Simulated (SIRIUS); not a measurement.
**Si: 7 runs along one coordinate**

System: Si (Fd-3m, 2 atoms in the cell).
Method: Kohn-Sham DFT of a periodic cell, PBEsol, dojo-sr-pbesol-0.4.1-standard, no spin polarisation (SIRIUS 7.10.0).

The 7 runs differ only in the geometry, by an even scaling of the cell at fixed fractional positions. The structure derives from a Materials Project entry.

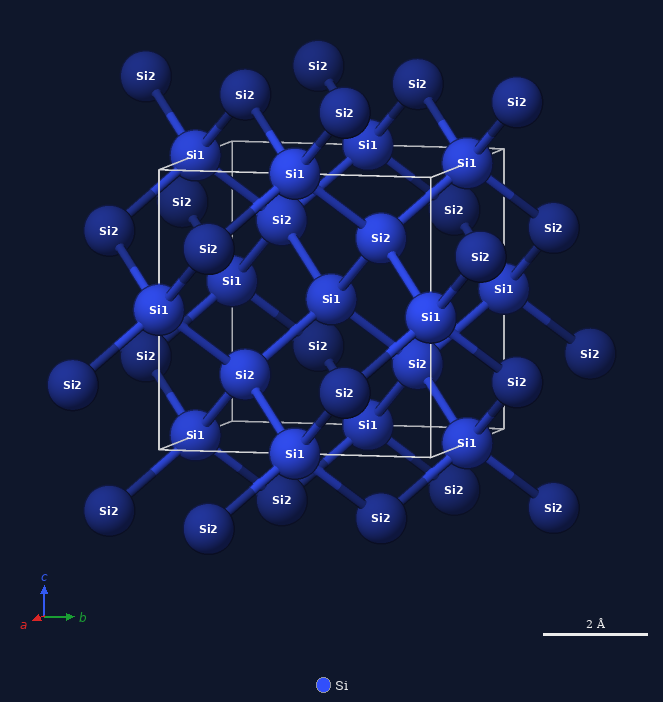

Figure 1. The structure of run 4 (ball-and-stick view of the cell 4 times as large as that of the calculation, set on its symmetry axes, seen slightly off an axis; neighbours outside the cell are drawn fainter; atoms are numbered from 1 in the order of the input). An atom can appear more than once, as a periodic image.

## Input of run 4
```
{
  "control": {
    "processing_unit": "cpu",
    "verbosity": 2,
    "num_bands_to_print": 10,
    "print_forces": true,
    "print_stress": true
  },
  "parameters": {
    "electronic_structure_method": "pseudopotential",
    "xc_functionals": ["XC_GGA_X_PBE_SOL", "XC_GGA_C_PBE_SOL"],
    "gk_cutoff": 6.0,
    "pw_cutoff": 12.0,
    "ngridk": [8, 8, 8],
    "shiftk": [0, 0, 0],
    "smearing": "fermi_dirac",
    "smearing_width": 0.0018374661,
    "num_bands": 10,
    "num_mag_dims": 0,
    "num_dft_iter": 100,
    "energy_tol": 1e-08,
    "density_tol": 1e-06
  },
  "iterative_solver": {
    "type": "davidson",
    "min_tolerance": 1e-09,
    "tolerance_scale": [0.1, 0.25]
  },
  "mixer": {
    "type": "anderson",
    "beta": 0.7,
    "max_history": 8
  },
  "settings": {
    "tol_ne": 1e-10,
    "pseudo_grid_cutoff": 6.5
  },
  "unit_cell": {
    "lattice_vectors": [
      [0.0, 5.143553294473, 5.143553294473],
      [5.143553294473, 0.0, 5.143553294473],
      [5.143553294473, 5.143553294473, 0.0]
    ],
    "atom_coordinate_units": "lattice",
    "atom_types": ["Si"],
    "atom_files": {
      "Si": "Si.json"
    },
    "atoms": {
      "Si": [
        [0.5, 0.5, 0.5],
        [0.75, 0.75, 0.75]
      ]
    }
  }
}
```

Command:
```bash
upf_to_json Si.upf
OMP_NUM_THREADS=1 sirius.scf --input=sirius.json --output=out.json --task=0
```

Lattice vectors (Å) and fractional positions of run 4:
```
   0.000000    2.721851    2.721851
   2.721851    0.000000    2.721851
   2.721851    2.721851    0.000000
Si  0.500000  0.500000  0.500000
Si  0.750000  0.750000  0.750000
```

Run 5 differs from it as follows:
```diff
-      [0.0, 5.143553294473, 5.143553294473],
-      [5.143553294473, 0.0, 5.143553294473],
-      [5.143553294473, 5.143553294473, 0.0]
+      [0.0, 5.177617554098, 5.177617554098],
+      [5.177617554098, 0.0, 5.177617554098],
+      [5.177617554098, 5.177617554098, 0.0]
```

## Results, with one run withheld

```csv
run,volume per atom (Å³),"free energy per atom, from the lowest run given (meV)",pressure (GPa),gap on the mesh (eV)
1,18.955,18.18,5.76,0.42
2,19.358,6.67,3.40,0.45
3,19.761,0.80,1.27,0.49
4,20.165,0.00,−0.64,0.52
5,20.568,?,?,?
6,20.971,11.69,−3.92,0.58
7,21.375,23.28,−5.31,0.61
```

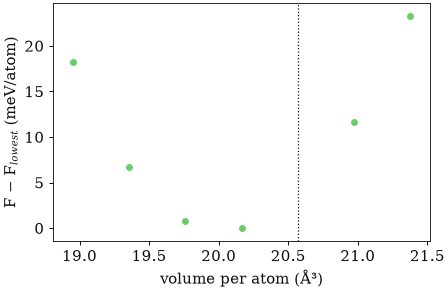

Figure 2. Free energy per atom of the runs given; the dotted line marks run 5.

Estimate the energy of run 5 from the others.

A cubic polynomial in V^(−2/3) (the Birch–Murnaghan form), fitted to the 6 runs given, misses them by at most 0.01 meV per atom. With x = V^(−2/3) − 0.13542 Å⁻², it reads F = −0.23811 − 252.57 x + 7.1371e+05 x² + 8.0394e+05 x³ (meV per atom). At run 5 it gives 3.80 meV per atom, and the run itself gives 3.79. The slope of the fit gives a pressure −dF/dV of −2.35 GPa there, and the run prints −2.37 GPa. The fit has its minimum at 20.027 Å³ per atom, where V d²F/dV² gives 93.4 GPa: the bulk modulus at this level, since symmetry fixes the shape and the positions. The gap on the mesh goes, without turning, from 0.42 eV in run 1 to 0.61 eV in run 7; run 5 has 0.55 eV. These are gaps of this functional on this mesh, which can miss the band edges; they aren't the measured gap.

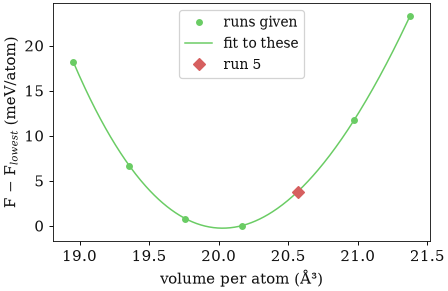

Figure 3. The fit and the withheld run.

## Some lines of the output (run 5)
```
[...]
[find] band gap (eV)                  :       0.54881441
[find] Efermi                         :       0.22624635
[find] Total energy                   :      -8.46256669 (Ha),     -16.92513338 (Ry)
[find] Free energy (E-TS)             :      -8.46256854 (Ha),     -16.92513707 (Ry)
[find] band gap (eV)                  :       0.54877988
[find] Efermi                         :       0.22624660
[find] Total energy                   :      -8.46256670 (Ha),     -16.92513339 (Ry)
[find] Free energy (E-TS)             :      -8.46256854 (Ha),     -16.92513709 (Ry)
[find] band gap (eV)                  :       0.54874156
[find] Efermi                         :       0.22624697
[find] Total energy                   :      -8.46256670 (Ha),     -16.92513340 (Ry)
[find] Free energy (E-TS)             :      -8.46256855 (Ha),     -16.92513709 (Ry)
[find] band gap (eV)                  :       0.54876217
[find] Efermi                         :       0.22624668
```

Time and hardware: 7 timed runs behind this (PBEsol single point; inputs of 2 atoms) took 6.7 to 8.4 s of wall time each (median 7.7 s), on one thread of Arm Neoverse V1. The hosts were shared with other jobs, which can slow a run.
